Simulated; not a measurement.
# Zn (Im-3m): notebook, part 2 of 2

The steps go on from the part before.

### Step 3. Relaxation of cell and atoms, PBEsol+D4

File input.yaml:

```yaml
crystal:
  lattice:
    - [-1.569037, 1.569037, 1.569037]
    - [1.569037, -1.569037, 1.569037]
    - [1.569037, 1.569037, -1.569037]
  atoms:
    - { symbol: Zn, position: [0.0, 0.0, 0.0] }
hamiltonian:
  xc: pbesol
  pseudopotentials: { kind: paw }
  dispersion: d4
kpoints:
  mp_grid: { grid: [12, 12, 12] }
scf:
  occupations: { method: fermi_dirac, width: 0.05 }
output:
  forces: true
  stress: true
  eigenvalues: true
  write_density: true
  write_potential: true
  elf: true
  volumetric_format: npy
relax:
  f_tol: 0.01
  max_steps: 40
  cell: { stress_tol: 0.05 }
```

Potentials or basis: built-in PAW.

The run is started by

```
dft run input.yaml --threads 2 --pin off --max-ram 5632MiB --backend cpu --events-out ev --progress --plain --runs-dir out
```

Standard output:

```text
Warning: RAYON_NUM_THREADS=2 ignored (pool sized by the plan → 2); use --threads N
Engine: dft, aarch64-unknown-linux-gnu
Pseudopotentials: kind: paw
Pseudopotential: Zn, paw, valence charge 12, recommended cutoff 420 eV (normal), Zn.paw
Functional definition: PBEsol
  exchange = pbesol_x
  correlation = pbesol_c
Crystal: 1 atoms, lattice volume = 15.451 Å³
Basis set: ecut = 420 eV, 321 PW (Γ), exchange–correlation on 40×40×40 points (8 copies of the dense FFT grid, shifted against one another)
Bands: 10, of which v1, the nominal top of the filled ones, is band 6 counted from 1 (5 counted from 0)
Symmetry: 48 space group operations
Space group: Im-3m (ITA 229), of the structure as read, at distance tolerance 2.5e-5 Å
k-points: 72 of 1728
Non-local potential: Zn, projectors of the file, l = 0: 2, l = 1: 2, l = 2: 3, l = 3: 1
PAW form: soft (Blöchl's): semilocal exchange-correlation on the pseudo side does not see the compensation charge
PAW frozen core: Zn, regenerated for the run's functional, and the local potential with it (the file was generated under x = pbe(κ = 0.804, μ = 0.2195149727645171), c = pbe(β = 0.06672455060314922))
PAW one-centre angular grid: Zn, 590 points (default); XC on 64 Gauss nodes
Initial density: superposition of atomic densities (neutral atoms: chi_scale 0, normalization atom), corrected by the library's trained network
Initial wavefunctions: pseudopotential atomic-orbital guess
Functional: x = pbesol(κ = 0.804, μ = 0.12345679012345678), c = pbesol(β = 0.046)
SCF iter   1: F=—  HF=-3280.969329 eV  |F-HF|=—  |Δ(HF+E_count)|=         —  Δρ=2.10e-3  dr2=3.00e-4  ethr=1.77e-3  ⟨swp⟩=5.1  Hψ=4680  notcnv=0
preconditioner: auto → none  [metal: Δε(μ)=0.096 eV  Ē_g=17.071 eV  σ=0.050 eV  W_gap=0.44  n_scr=0 (ndim 8)  ℏωp=32.7 eV  f_vac=0.000  D(μ)=0.47/eV (n_scr^D=0)]
SCF iter   2: F=—  HF=-3280.968909 eV  |F-HF|=—  |Δ(HF+E_count)|=   4.20e-4  Δρ=3.43e-4  dr2=1.00e-5  ethr=2.50e-6  ⟨swp⟩=2.0  Hψ=1835  notcnv=0  defer=3
SCF iter   3: F=—  HF=-3280.968905 eV  |F-HF|=—  |Δ(HF+E_count)|=   3.79e-6  Δρ=4.20e-4  dr2=1.04e-5  ethr=8.36e-8  ⟨swp⟩=2.0  Hψ=1159  notcnv=0  defer=3
SCF iter   4: F=—  HF=-3280.968924 eV  |F-HF|=—  |Δ(HF+E_count)|=   1.90e-5  Δρ=7.09e-4  dr2=4.46e-5  ethr=8.36e-8  ⟨swp⟩=2.0  Hψ=1158  notcnv=0  defer=3  recentre
SCF iter   5: F=—  HF=-3280.968908 eV  |F-HF|=—  |Δ(HF+E_count)|=   1.59e-5  Δρ=1.57e-4  dr2=1.18e-6  ethr=8.36e-8  ⟨swp⟩=2.0  Hψ=1145  notcnv=0  defer=3
SCF iter   6: F=—  HF=-3280.968909 eV  |F-HF|=—  |Δ(HF+E_count)|=   1.36e-6  Δρ=3.41e-5  dr2=4.80e-8  ethr=8.33e-10  ⟨swp⟩=5.6  Hψ=4076  notcnv=0
SCF iter   7: F=-3280.968909 eV  HF=-3280.968909 eV  |F-HF|=6.24e-9  |Δ(HF+E_count)|=   1.53e-7  Δρ=1.03e-5  dr2=9.70e-9  ethr=4.00e-10  ⟨swp⟩=6.6  Hψ=3387  notcnv=0
SCF 1 converged in 7 iterations: F = -3280.968909 eV  dr2 = 9.70e-9
relax step   1: F+E_penalty+E_count = -3280.96890939 eV  Δ(F+E_penalty+E_count) = +0.000e0 eV  max|allowed force component| = 0.000e0 eV/Å  Δτ_max = 0.0000 Å  P = -6.993 GPa  Ω = 15.451 Å³  (7 SCF iters, dr2 threshold 1.00e-7 eV, accepted)
Crystal: 1 atoms, lattice volume = 14.334 Å³
Initial density: handed on by an earlier stage of this run
Initial wavefunctions: those handed on with the density
iter 1 solved again at ethr=5.79e-5 eV; its pass at ethr=3.10e-3 eV (dr2=6.95e-3 eV) is discarded
SCF iter   1: F=—  HF=-3281.006415 eV  |F-HF|=—  |Δ(HF+E_count)|=         —  Δρ=8.35e-3  dr2=7.13e-3  ethr=5.79e-5  ⟨swp⟩=1.2  Hψ=6999  notcnv=0
preconditioner: auto → none  [metal: Δε(μ)=0.011 eV  Ē_g=17.678 eV  σ=0.050 eV  W_gap=0.06  n_scr=0 (ndim 8)  ℏωp=34.0 eV  f_vac=0.000  D(μ)=0.49/eV (n_scr^D=0)]
SCF iter   2: F=—  HF=-3281.004820 eV  |F-HF|=—  |Δ(HF+E_count)|=   1.60e-3  Δρ=3.76e-3  dr2=8.07e-4  ethr=5.79e-5  ⟨swp⟩=2.0  Hψ=1428  notcnv=0
SCF iter   3: F=—  HF=-3281.004046 eV  |F-HF|=—  |Δ(HF+E_count)|=   7.74e-4  Δρ=9.66e-4  dr2=1.33e-4  ethr=6.73e-6  ⟨swp⟩=2.0  Hψ=1773  notcnv=0
SCF iter   4: F=—  HF=-3281.003990 eV  |F-HF|=—  |Δ(HF+E_count)|=   5.63e-5  Δρ=1.51e-4  dr2=1.64e-6  ethr=1.11e-6  ⟨swp⟩=2.1  Hψ=1164  notcnv=0
SCF iter   5: F=—  HF=-3281.003991 eV  |F-HF|=—  |Δ(HF+E_count)|=   7.82e-7  Δρ=1.55e-5  dr2=1.43e-8  ethr=8.33e-10  ⟨swp⟩=6.6  Hψ=4563  notcnv=0
SCF iter   6: F=-3281.003991 eV  HF=-3281.003991 eV  |F-HF|=1.68e-10  |Δ(HF+E_count)|=   1.99e-8  Δρ=1.06e-6  dr2=5.59e-11  ethr=1.19e-10  ⟨swp⟩=5.0  Hψ=3693  notcnv=0
SCF 2 converged in 6 iterations: F = -3281.003991 eV  dr2 = 5.59e-11
[... 24 lines left out ...]
iter 1 solved again at ethr=3.23e-9 eV; its pass at ethr=3.10e-3 eV (dr2=3.87e-7 eV) is discarded
SCF iter   1: F=—  HF=-3281.006708 eV  |F-HF|=—  |Δ(HF+E_count)|=         —  Δρ=1.92e-4  dr2=1.44e-6  ethr=3.23e-9  ⟨swp⟩=3.6  Hψ=7109  notcnv=0
eigensolver tolerance schedule calibrated: the retry pair's looser diagonalisation under-reported the residual by θ = 0.73 (0.12/decade); ethr = c·dr2/N_el runs at the constant in force after the calibration composes with the one it found (an armed cap, an earlier calibration), c = 6.7e-2
preconditioner: auto → none  [insulator: Δε(μ)=0.170 eV  Ē_g=18.052 eV  σ=0.050 eV  W_gap=0.52  n_scr=0 (ndim 8)  ℏωp=34.5 eV  f_vac=0.000  D(μ)=0.44/eV (n_scr^D=0)  ε∞_Penn≈4.6]
SCF iter   2: F=—  HF=-3281.006704 eV  |F-HF|=—  |Δ(HF+E_count)|=   3.62e-6  Δρ=2.90e-4  dr2=5.35e-6  ethr=3.23e-9  ⟨swp⟩=3.2  Hψ=1430  notcnv=0
SCF iter   3: F=—  HF=-3281.006704 eV  |F-HF|=—  |Δ(HF+E_count)|=   2.01e-7  Δρ=6.86e-5  dr2=4.13e-7  ethr=3.23e-9  ⟨swp⟩=2.4  Hψ=1236  notcnv=0
SCF iter   4: F=—  HF=-3281.006704 eV  |F-HF|=—  |Δ(HF+E_count)|=   5.07e-7  Δρ=7.57e-6  dr2=2.80e-9  ethr=2.30e-9  ⟨swp⟩=2.0  Hψ=1150  notcnv=0
SCF iter   5: F=—  HF=-3281.006704 eV  |F-HF|=—  |Δ(HF+E_count)|=   2.38e-9  Δρ=3.77e-7  dr2=1.52e-11  ethr=1.56e-11  ⟨swp⟩=2.4  Hψ=1158  notcnv=0
SCF iter   6: F=-3281.006704 eV  HF=-3281.006704 eV  |F-HF|=1.36e-12  |Δ(HF+E_count)|=  1.36e-11  Δρ=1.34e-8  dr2=8.74e-15  ethr=1.00e-12  ⟨swp⟩=5.1  Hψ=2762  notcnv=0
SCF 5 converged in 6 iterations: F = -3281.006704 eV  dr2 = 8.74e-15
relax step   5: F+E_penalty+E_count = -3281.00670382 eV  Δ(F+E_penalty+E_count) = +8.745e-4 eV  max|allowed force component| = 0.000e0 eV/Å  Δτ_max = 0.0000 Å  P = +0.006 GPa  Ω = 13.918 Å³  stress off target by 6.47e-3 GPa  SCF on the basis re-selected at this cell (its energy is not comparable with the rows above)  (6 SCF iters)
basis re-selected at this cell: Δ(F+E_penalty+E_count) = +8.745e-4 eV, ΔP = -0.004 GPa vs the last step (what re-selecting the basis moved, of the pressure what is left beyond the Pulay correction that the steps carried, after the strain that the cell walked since its last selection, with what the two solves' SCF thresholds leave and, on support functions, any second-order correction that the steps lacked; it is no measure of the basis error at this ecutwfc). The dense FFT grid was sized anew with the basis: this SCF ran on 18×18×18 points, the steps before it on 20×20×20, so part of this shift can come from that change (see relax.cell in the input reference). This SCF's stress stands 6.47e-3 GPa from its target on what of the cell is left free (relax.cell.stress_tol is 5.00e-2 GPa) and its largest allowed force component is 0.00e0 eV/Å (relax.f_tol is 1.00e-2 eV/Å): within both
SCF converged after 6 iterations
Free energy (F): -3281.006704 eV
Harris-Foulkes:  -3281.006704 eV  (|F-HF|=1.36e-12)
Internal energy: -3281.003456 eV  (E = F + TS)
E sigma→0 (E₀):  -3281.005080 eV
Entropy (-TS):   -0.003248 eV (-3.248 meV/atom)
Fermi energy:    12.428309 eV
--- Per-component energies (eV) ---
  E_band       = 61.249011
  E_kinetic    = 131.991878
  E_local      = -1473.827938  (includes V_loc(G=0)·N_el)
  E_nonlocal   = 611.594573
  E_hartree    = 617.874187
  E_xc         = -136.847031
  E_vxc        = -53.989383  (∫ρ·V_xc dr)
  E_paw        = -1787.423611  (= ΣΔE_a)
  E_vpaw       = -390.268125  (= ΣTr[D̂ρ^β])
  E_aug_tail   = -0.000371  (compensation charges beyond the density's cutoff)
  E_ewald      = -1244.960752
  E_disp       = -0.201745  (pairwise vdW)
  E_core_change = 0.797355  (= ΣΔE_core)
  E_smearing   = -0.003248  (= −TS)
  E_closure    = -0.000000  (closes the sum)
  Σ components = -3281.006704   (vs F -3281.006704, Δ=0.00e0)
--- Forces (eV/Å), atoms counted from 1 ---
  atom   1  Zn    -0.00000000     0.00000000    -0.00000000
  max |Σ_I F_I| component: 1.34e-31 eV/Å
--- Stress (GPa, compression-positive) ---
        0.006473      -0.000000      -0.000000
        0.000000       0.006473      -0.000000
       -0.000000       0.000000       0.006473
  P = ⅓ Tr σ = 0.0065 GPa (0.065 kbar)
--- Band table (eV; the first three rows and the last of 72) ---
  k-point 0: bands = ["1.1343", "4.3376", "4.3376", "4.3376", "4.9425", "4.9425", "33.0589", "33.0589", "33.0589", "33.5472"]
  k-point 1: bands = ["1.3693", "4.3123", "4.3423", "4.3988", "4.9191", "4.9441", "29.6227", "31.3607", "31.6653", "32.3683"]
  k-point 2: bands = ["2.0468", "4.2437", "4.3657", "4.5702", "4.8743", "4.9494", "25.1605", "29.1173", "29.6199", "30.9093"]
  k-point 71: bands = ["3.6420", "3.6420", "5.2488", "5.2488", "5.2488", "16.6713", "16.6713", "16.6713", "21.0750", "21.2858"]
--- Relaxed structure (4 steps of the walk, 4 accepted, 1 SCFs on fresh bases) ---
  F+E_penalty+E_count = -3281.00670382 eV   max|allowed force component| = 0.000e0 eV/Å   (the final SCF, on the basis selected at the relaxed cell)
  cell:  # Å, volume = 13.9183 Å³
    - [-1.5153346560572811, 1.5153346560572811, 1.5153346560572811]
    - [1.5153346560572811, -1.5153346560572811, 1.5153346560572811]
    - [1.5153346560572811, 1.5153346560572811, -1.5153346560572811]
  atoms:
    - { symbol: Zn, position: [0.0, 0.0, 0.0] }
```

rho_z.tsv:

```text
# z_ang	rho[e/angstrom^3]
# format = dft-planar-average/11
# lattice	-1.515334656	1.515334656	1.515334656
# lattice	1.515334656	-1.515334656	1.515334656
# lattice	1.515334656	1.515334656	-1.515334656
# sites	1
# site	30	0.000000000	0.000000000	0.000000000
0.000000	2.472942e0
0.145813	2.183231e0
0.291626	1.543169e0
0.437439	9.509650e-1
0.583253	5.829463e-1
0.729066	3.948773e-1
[... 10 lines left out ...]
2.333010	1.543169e0
2.478823	2.183231e0
```

Wall time 3 s (2 threads of Arm Neoverse V2, shared host); peak memory 0.27 GiB.

What came out:

| Item | Value |
| --- | --- |
| Free energy | -3281.0067 eV |
| Relaxed volume | 13.92 Å³/atom |
| Relaxed cell | a = 2.625 Å, b = 2.625 Å, c = 2.625 Å, α = 109.47°, β = 109.47°, γ = 109.47° |
| Space group after relaxing (to 0.05 Å) | Im-3m (No. 229) |
| Energy gained by relaxing | 37.8 meV/atom |
| Ionic steps | 5 |
| Pressure after relaxing | 0.0 GPa |
| Band gap on the k mesh | none (metal or under the smearing width) |

Step by step:
```tsv
step	energy change (eV)	largest force (eV/Å)	volume (Å³)
1	0.0000	0.0000	15.45
2	-0.0351	0.0000	14.33
3	-0.0383	0.0000	13.78
4	-0.0387	0.0000	13.92
5	-0.0378	0.0000	13.92
```

Final structure:
```
CELL_PARAMETERS angstrom
-1.51533 1.51533 1.51533
1.51533 -1.51533 1.51533
1.51533 1.51533 -1.51533
ATOMIC_POSITIONS crystal
Zn 0.00000 0.00000 0.00000
```

Levels at points of the mesh, in eV from the Fermi level:
| k point | band 2 | band 3 | band 4 | band 5 | band 6 | band 7 | band 8 | band 9 | band 10 |
| --- | --- | --- | --- | --- | --- | --- | --- | --- | --- |
| (0.00, 0.00, 0.00) | -8.09 | -8.09 | -8.09 | -7.49 | -7.49 | 20.63 | 20.63 | 20.63 | 21.12 |
| (0.00, 0.00, -0.50) | -8.46 | -7.52 | -7.44 | -7.08 | -3.18 | -0.86 | 12.00 | 13.16 | 15.93 |
| (-0.50, -0.50, -0.50) | -8.79 | -7.18 | -7.18 | -7.18 | 4.24 | 4.24 | 4.24 | 8.65 | 8.86 |

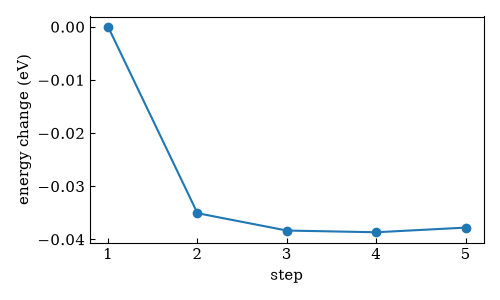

Energy along the run.

Axes a, b and c in the maps are those of the conventional cell.

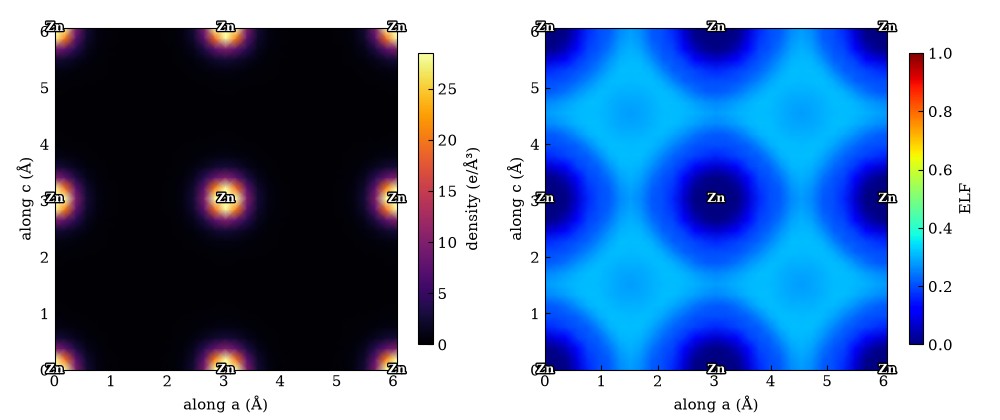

Density (left) and ELF (right) in the ac plane at y = 0.000 (fractional), which holds Zn. Only atoms in the plane are labelled; the density scale stops at 28.48 e/Å³. Both are smooth PAW fields of the valence electrons: close to the nuclei they are not physical.

Caveat: the plane-wave basis is chosen anew once the cell has moved, so the energies of steps on either side of that aren't comparable; pairwise dispersion overbinds metals, which lowers pressure and volume; the PAW data sets come from PBE, with cores solved anew for the run's functional, which leaves a small shift of forces and pressure.
